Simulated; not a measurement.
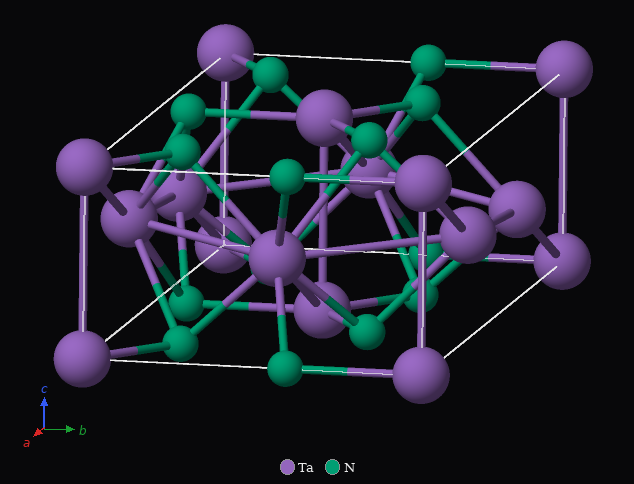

Ball-and-stick representation of a periodic structure, projected slightly off an axis. The frame is the conventional unit cell; atoms at its boundary are shown with their periodic copies.

Cell dimensions are a = 8.932 Å, b = 5.244 Å, c = 2.919 Å, α = 90.00°, β = 92.65°, γ = 90.00°.

Connected in the drawing: N–Ta up to 2.59 Å, Ta–Ta up to 3.15 Å (cut-off distances).

The composition is TaN.

Question: What are the crystal system and the lattice centring?

Answer: Base-centred monoclinic.

Question: Determine the space group.

Answer: C2 (No. 5), with Ta on 4c, Ta on 2a, N on 4c and N on 2a.

Its origin is a structure as deposited in the Crystallography Open Database. The cell was then strained or its atoms displaced on purpose. It was run through an electronic-structure code as a DFT input.

At this level of theory the cell isn't at rest (force components up to 2.4 eV/Å), so its distances can differ from those at equilibrium, the more so the softer the solid.

Time and hardware: the PBEsol single point behind this (6 atoms in its input) took 62 s of wall time on one thread (processor not recorded). The program was a development build.
